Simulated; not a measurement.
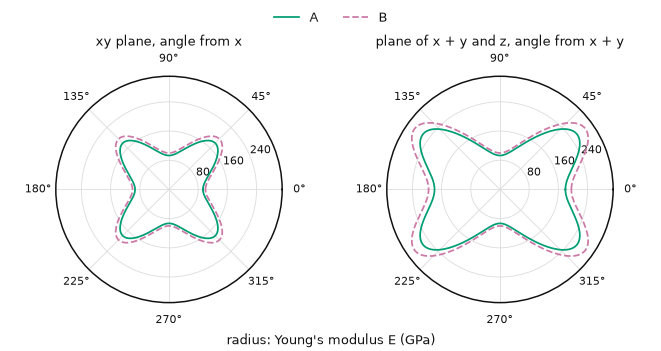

The figure compares two calculations of the directional Young's modulus. The first is for Cu, space group Fm-3m (No. 225).

Starting cell:
```
CELL_PARAMETERS angstrom
0.00000 1.77190 1.77190
1.77190 0.00000 1.77190
1.77190 1.77190 0.00000
ATOMIC_POSITIONS crystal
Cu 0.00000 0.00000 0.00000
```

Method: elastic stress-strain coefficients at zero temperature from small strains of the given cell, Voigt order xx yy zz yz xz xy, Cartesian axes of the cell vectors; plane waves with PAW datasets, Γ-centred k mesh. Level: PBEsol, no spin polarisation.

- wave cutoff: 420 eV
- k mesh: 20×20×20
- occupations: Fermi–Dirac
- smearing width: 0.15 eV
- ions: relaxed
- strain amplitude: 0.005

In the second, the cell is compressed by 2.5 % in volume, to 10.84 Å³/atom.

Which of A and B is the second calculation, and what did the change do?

Answer. B. The bulk modulus rises from 182.8 to 206.6 GPa (+13 %), the shear modulus rises from 65.2 to 71.0 GPa (+8.9 %), the least Young's modulus over all directions rises from 93.0 to 99.9 GPa (+7.4 %) and the largest rises from 259.7 to 287.1 GPa (+11 %). The shift of the bulk modulus amounts to a pressure derivative K′ = −d ln K/d ln V of 4.78.

For both, limits of the calculation: metal sensitive to the k mesh.

Timing: of two timed runs behind this (PBEsol elastic-constant), the shorter needed 33 s of wall time and the longer 35 s, on one thread of Intel Xeon 6975P-C (Granite Rapids). Launch command: `dft run input.yaml --threads 1 --pin off --max-ram 3072MiB --backend cpu --events-out ev --progress --plain --runs-dir out`. The hosts were shared, and the program was a development build.
